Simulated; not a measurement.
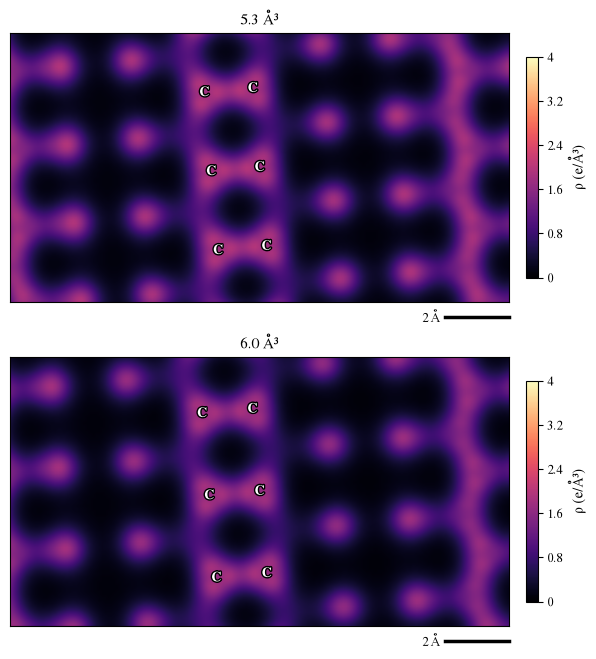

C. The valence electron density of cells scaled evenly to different volumes (given per atom above each panel), on the (100) plane of each (indices in the axes of the cell below), at one length scale and on one colour scale.

These are results of an electronic-structure code, DFT r2SCAN, scalar-relativistic, plane waves, PAW, not measurements.

In a PAW calculation such maps are meaningful between the atoms, not at the nuclei.

The largest cell:

```
CELL_PARAMETERS angstrom
2.56247 0.00000 0.00000
-1.28123 0.73972 14.73041
1.28123 -2.21916 0.00000
ATOMIC_POSITIONS crystal
C 0.01778 0.05335 0.01778
C 0.98222 0.94665 0.98222
C 0.17260 0.51780 0.17260
C 0.82740 0.48220 0.82740
C 0.20814 0.62441 0.20814
C 0.79186 0.37559 0.79186
C 0.26815 0.80444 0.26815
C 0.73185 0.19556 0.73185
C 0.30369 0.91107 0.30369
C 0.69631 0.08893 0.69631
C 0.41044 0.23133 0.41044
C 0.58956 0.76867 0.58956
C 0.44661 0.33982 0.44661
C 0.55339 0.66018 0.55339
```

| volume (Å³/atom) | C–C contact in the plane (Å) | ρ at its midpoint (e/Å³) | pressure (GPa) | gap on the mesh (eV) | 
| --- | --- | --- | --- | --- |
| 5.31 | 1.510 | 1.768 | 31.2 | 4.82 | 
| 5.64 | 1.541 | ? | ? | ? | 
| 5.98 | 1.572 | 1.568 | −23.6 | 4.50 | 

Estimate the missing row, and compare with the calculation.

Answer. Over the known rows ln ρ falls by 1.94 per Å of C–C distance (the line through the two), which gives 1.665 e/Å³ at 1.541 Å; the calculation gives 1.664 e/Å³. For the pressure, a straight line in volume between the neighbouring rows gives 4.2 GPa; the calculation gives 0.0, lower because pressure rises ever faster on compression. For the gap on the mesh, a straight line in volume between the neighbouring rows gives 4.66 eV; the calculation gives 4.66.

Wall times with 14 atoms in the input: r2SCAN fixed-volume relaxation (2 runs), 72 to 73 s each; r2SCAN cell relaxation, 99 s. They ran on 4 threads of AMD EPYC 7R43 (Zen 3). Launch command: `dft run input.yaml --threads 4 --pin off --max-ram 10240MiB --backend cpu --events-out ev --progress --plain --runs-dir out`. Each time covers all that its run computed. The hosts were shared, so the times are rough. The program was a development build.
